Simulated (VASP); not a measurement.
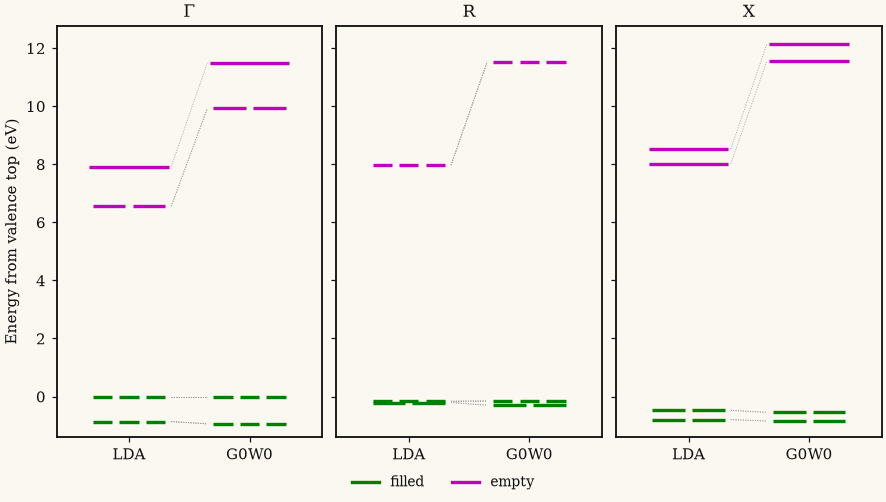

Levels at Γ, R and X in LDA and in G0W0, each set counted from its own valence top. Degenerate partners of corrected states are drawn at the same energy.

System: cubic perovskite-type BaLiF₃, space group Pm-3m (No. 221), 5 atoms in the cell; cubic a = 3.989 Å. Starting point: LDA, VASP PAW LDA potentials, release 64 (Ba_sv_GW, F_GW, Li_GW), no spin polarisation, no spin-orbit coupling, 4×4×4 k mesh, 500 eV cutoff, Gaussian smearing of 0.01 eV (VASP). Many-body step: G0W0 with GW iterations 1, cutoff of the response function 150 eV, frequency points 50 and empty bands 264.

Q: What does G0W0 do to the gap?

A: Over the k points that were corrected, the smallest gap goes from 6.55 eV in LDA (direct at Γ) to 9.93 eV in G0W0 (direct at Γ), a change of +3.38 eV (+52 %).

Q: Is the correction a rigid shift of the empty levels?

A: Counted from the valence top, the lowest empty level moves by +3.38 eV at Γ, +3.56 eV at R and +3.54 eV at X; over the 10 points that were corrected the shifts run from +3.38 to +3.68 eV: a spread of 0.30 eV on a mean of 3.57 eV, so one scissor shift describes this level only roughly.

Q: What are the quasiparticle weights at the band edges?

A: The quasiparticle weight (renormalisation factor) lies between 0.77 and 0.86 for the top filled and first empty levels.

| k point | LDA direct gap (eV) | G0W0 direct gap (eV) |
| --- | --- | --- |
| Γ | 6.55 | 9.93 |
| R | 8.13 | 11.68 |
| X | 8.49 | 12.11 |

Bands, screening cutoff and mesh are small and nothing is extrapolated, so the quasiparticle values aren't converged. The cell comes from a database of computed structures, and whether it is the stable form of this composition wasn't checked.

Cost: the VASP run behind this (5 atoms in its input) needed 1.9 min of wall time on 4 MPI ranks of Intel Xeon 6975P-C (Granite Rapids). Command: `mpirun -np 4 vasp_std > vasp.out`. The host was shared with other jobs.
